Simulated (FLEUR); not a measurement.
# RbAu: 7 runs along one coordinate

System: RbAu (Pm-3m, 2 atoms in the cell).
Method: Kohn-Sham DFT of a periodic cell, PBEsol, all-electron, no spin polarisation (FLEUR MaX-R8.1 (later development tree)).

The 7 runs differ only in the geometry, by an even scaling of the cell at fixed fractional positions. The structure derives from an entry of the Crystallography Open Database.

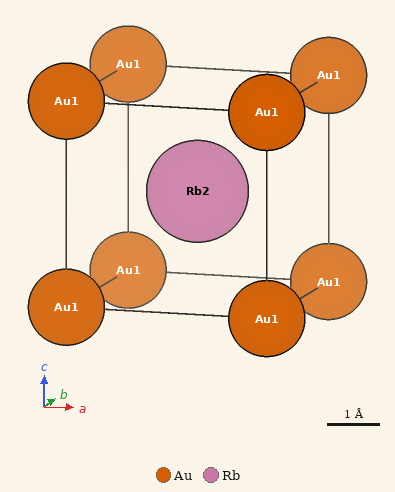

Figure 1. The structure of run 4 (spheres-only view of the cell of the calculation, seen slightly off an axis; atoms are numbered from 1 in the order of the input). An atom can appear more than once, as a periodic image.

### Input of run 4
```
<?xml version="1.0" encoding="UTF-8" standalone="no"?>
<fleurInput fleurInputVersion="0.39">
   <comment>
      RbAu                                                                                                
   </comment>
   <calculationSetup>
      <cutoffs Kmax="4.1" Gmax="12.7" GmaxXC="12.7" numbands="0"/>
      <scfLoop itmax="60" minDistance="0.00001" maxIterBroyd="15" imix="Anderson" alpha="0.05" precondParam="0.0" spinf="2.0" sdNocoIR="T"/>
      <coreElectrons ctail="T" frcor="F" kcrel="0" coretail_lmax="0"/>
      <xcFunctional name="PBEs" relativisticCorrections="F"/>
      <magnetism jspins="1"/>
      <soc l_soc="F" theta="0.0" phi="0.0" spav="F"/>
      <expertModes spex="0" secvar="F"/>
      <geometryOptimization l_f="T" forcealpha="1.0" forcemix="BFGS" epsdisp="0.0005" epsforce="0.0002"/>
      <ldaU l_linMix="F" mixParam="0.05" spinf="1.0"/>
   </calculationSetup>
   <cell>
      <bzIntegration valenceElectrons="28.0" mode="hist" fermiSmearingEnergy="0.00183747">
         <kPointListSelection listName="default-1"/>
         <!-- k-points included here -->
         <xi:include xmlns:xi="http://www.w3.org/2001/XInclude" href="kpts.xml"> </xi:include>
      </bzIntegration>
      <!-- symmetry operations included here -->
      <xi:include xmlns:xi="http://www.w3.org/2001/XInclude" href="sym.xml"> </xi:include>
      <bulkLattice scale="1.0">
         <bravaisMatrix>
            <row-1>    7.7440976586107997     0.0000000000000000     0.0000000000000000</row-1>
            <row-2>    0.0000000000000000     7.7440976586107997     0.0000000000000000</row-2>
            <row-3>    0.0000000000000000     0.0000000000000000     7.7440976586107997</row-3>
         </bravaisMatrix>
      </bulkLattice>
   </cell>
   <atomSpecies>
      <species name="Gold (Au)" element="Au" atomicNumber="79">
         <mtSphere radius="2.66" gridPoints="879" logIncrement="0.015"/>
         <atomicCutoffs lmax="10" lnonsphr="10"/>
         <electronConfig flipSpins="F">
            <coreConfig>(1s1/2) (2s1/2) (2p1/2) (2p3/2) (3s1/2) (3p1/2) (3p3/2) (4s1/2) (3d3/2) (3d5/2) (4p1/2) (4p3/2) (4d3/2) (4d5/2) (4f5/2) (4f7/2)</coreConfig>
            <valenceConfig>(5s1/2) (5p1/2) (5p3/2) (6s1/2) (5d3/2) (5d5/2)</valenceConfig>
            <stateOccupation state="(6s1/2)" spinUp="0.500000" spinDown="0.500000"/>
         </electronConfig>
         <energyParameters s="6" p="6" d="5" f="5"/>
         <lo type="SCLO" l="0" n="5" eDeriv="0"/>
         <lo type="SCLO" l="1" n="5" eDeriv="0"/>
         <lo type="SCLO" l="1" n="5" eDeriv="1"/>
         <lo type="SCLO" l="2" n="5" eDeriv="2"/>
         <lo type="SCLO" l="3" n="5" eDeriv="2"/>
      </species>
      <species name="Rubidium (Rb)" element="Rb" atomicNumber="37">
         <mtSphere radius="2.66" gridPoints="879" logIncrement="0.014"/>
         <atomicCutoffs lmax="10" lnonsphr="10"/>
         <electronConfig flipSpins="F">
            <coreConfig>(1s1/2) (2s1/2) (2p1/2) (2p3/2) (3s1/2) (3p1/2) (3p3/2) (3d3/2) (3d5/2)</coreConfig>
            <valenceConfig>(4s1/2) (4p1/2) (4p3/2) (5s1/2)</valenceConfig>
            <stateOccupation state="(5s1/2)" spinUp="0.500000" spinDown="0.500000"/>
         </electronConfig>
         <energyParameters s="5" p="4" d="4" f="4"/>
         <lo type="SCLO" l="0" n="4" eDeriv="0"/>
         <lo type="HELO" l="1" n="5" eDeriv="0"/>
         <lo type="HELO" l="1" n="5" eDeriv="1"/>
         <lo type="SCLO" l="2" n="4" eDeriv="2"/>
         <lo type="SCLO" l="3" n="4" eDeriv="2"/>
      </species>
   </atomSpecies>
   <atomGroups>
      <atomGroup species="Gold (Au)">
         <relPos label="                   1">.0000000000 .0000000000 .0000000000</relPos>
         <force calculate="T" relaxXYZ="TTT"/>
      </atomGroup>
      <atomGroup species="Rubidium (Rb)">
         <relPos label="                   2">1.000/2.000 1.000/2.000 1.000/2.000</relPos>
         <force calculate="T" relaxXYZ="TTT"/>
      </atomGroup>
   </atomGroups>
   <output dos="F" band="F" slice="F">
      <checks vchk="F" cdinf="F"/>
      <bandDOS minEnergy="-.5*Htr" maxEnergy="0.5*Htr" sigma="0.015" storeEVData="T"/>
      <vacuumDOS vacdos="F" integ="F" star="F" nstars="0" locx1="0.0" locy1="0.0" locx2="0.0" locy2="0.0" nstm="0" tworkf="0.0"/>
      <unfoldingBand unfoldBand="F" supercellX="1" supercellY="1" supercellZ="1"/>
      <plotting iplot="0" polar="F">
         <plot TwoD="T" vec1="  1.0  0.0  0.0" vec2="  0.0  1.0  0.0" vec3="  0.0  0.0  1.0" zero="  0.0  0.0  0.0" file="plot"/>
      </plotting>
      <chargeDensitySlicing numkpt="0" minEigenval="0.0" maxEigenval="0.0" nnne="0" pallst="F"/>
      <specialOutput eonly="F"/>
      <moessbauerParams electricFieldGradient="T" isomerShift="T" coreHyperfine="T" valenceHyperfine="T"/>
      <magneticCircularDichroism mcd="F" energyLo="-10.0" energyUp="0.0"/>
   </output>
  <!-- We include the file relax.xml here to enable relaxations (see documentation) -->
  <xi:include xmlns:xi="http://www.w3.org/2001/XInclude" href="relax.xml"> <xi:fallback/> </xi:include>
</fleurInput>
```

Command:
```bash
inpgen -f crystal.txt -profile fastHighL; fleur_MPI
```

Run 3 has the same physical settings and fractional positions; its lattice vectors (Å) are:
```
   4.070496    0.000000    0.000000
   0.000000    4.070496    0.000000
   0.000000    0.000000    4.070496
```

### Results, with one run withheld

```tsv
run	volume per atom (Å³)	free energy per atom, from the lowest run given (meV)	gap on the mesh (eV)
1	32.345	0.00	1.01
2	33.034	0.35	1.02
3	33.722	?	?
4	34.410	4.93	1.05
5	35.098	8.85	1.06
6	35.786	13.71	1.08
7	36.475	19.36	1.09
```

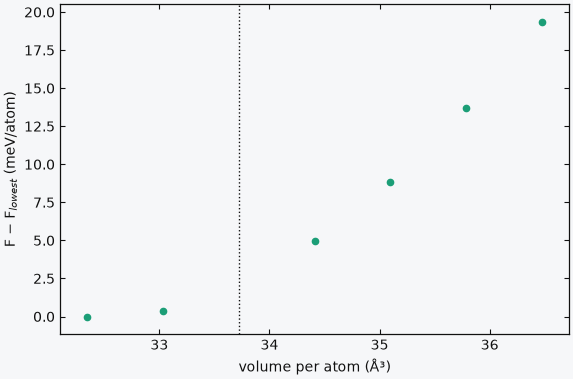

Figure 2. Free energy per atom of the runs given; the dotted line marks run 3.

Fit the runs given and predict run 3.

A cubic polynomial in V^(−2/3) (the Birch–Murnaghan form), fitted to the 6 runs given, misses them by at most 0.01 meV per atom. With x = V^(−2/3) − 0.09441 Å⁻², it reads F = 5.2449 − 2804 x + 3.6367e+05 x² + 2.0358e+06 x³ (meV per atom). At run 3 it gives 2.05 meV per atom, and the run itself gives 2.05. The fit has its minimum at 32.522 Å³ per atom, where V d²F/dV² gives 16.3 GPa: the bulk modulus at this level, since symmetry fixes the shape and the positions. The gap on the mesh goes, without turning, from 1.01 eV in run 1 to 1.09 eV in run 7; run 3 has 1.04 eV. These are gaps of this functional on this mesh, which can miss the band edges; they aren't the measured gap.

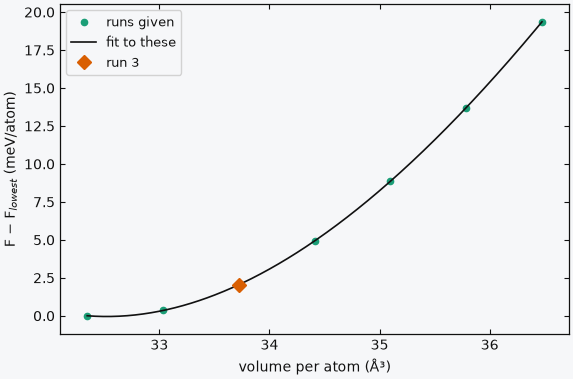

Figure 3. The fit and the withheld run.

### Output (run 3)
```
Welcome to FLEUR        (www.flapw.de)
      MaX-Release 8.1          (www.max-centre.eu)

 ========== k-point set info ==========
 Selected k-point list: default-1
 k-point list type: mesh
 7 x 7 x 7
 Number of k points: 20

 ------------Calculation Setup---------------------------
 Number of MPI-tasks      :            1
 Number of PE/node        :            1
 Number of OMP-threads    :            1
 Most efficient MPI parallelization for:
           1           2           4           5          10          20
 Additional eigenvalue parallelization possible
 Number of basis functions:          609
 Approximate size of matrices (H+S) per k-point:         0.006 GB
 --------------------------------------------------------

 Iteration:     1   Distance:       6.13755791 me/bohr^3

 Iteration:     2   Distance:       5.63800747 me/bohr^3

 Iteration:     3   Distance:       2.49192942 me/bohr^3

 Iteration:     4   Distance:       0.46625185 me/bohr^3

 Iteration:     5   Distance:       0.38597823 me/bohr^3

 Iteration:     6   Distance:       0.16926557 me/bohr^3

 Iteration:     7   Distance:       0.07453983 me/bohr^3

 Iteration:     8   Distance:       0.02723232 me/bohr^3

 Iteration:     9   Distance:       0.00391689 me/bohr^3

 Iteration:    10   Distance:       0.00277510 me/bohr^3

 Iteration:    11   Distance:       0.00373828 me/bohr^3

 Iteration:    12   Distance:       0.00050250 me/bohr^3

 Iteration:    13   Distance:       0.00048918 me/bohr^3

 Iteration:    14   Distance:       0.00008262 me/bohr^3

 Iteration:    15   Distance:       0.00003763 me/bohr^3

 Iteration:    16   Distance:       0.00003354 me/bohr^3

 Iteration:    17   Distance:       0.00001135 me/bohr^3

 Iteration:    18   Distance:       0.00000389 me/bohr^3

 ********************************************************************
 Run finished successfully
 Stop message:
   all done
 ********************************************************************
```

Notes: Spin–orbit coupling is left out, which matters for Au.

Wall times with 2 atoms in the input: PBEsol equation of state (6 runs), 27 to 31 s each; PBEsol single point, 40 s. They ran on one thread of AMD EPYC 9R45 (Zen 5). The times give a sense of scale, and aren't a controlled comparison. The hosts were shared with other jobs, which can slow a run.
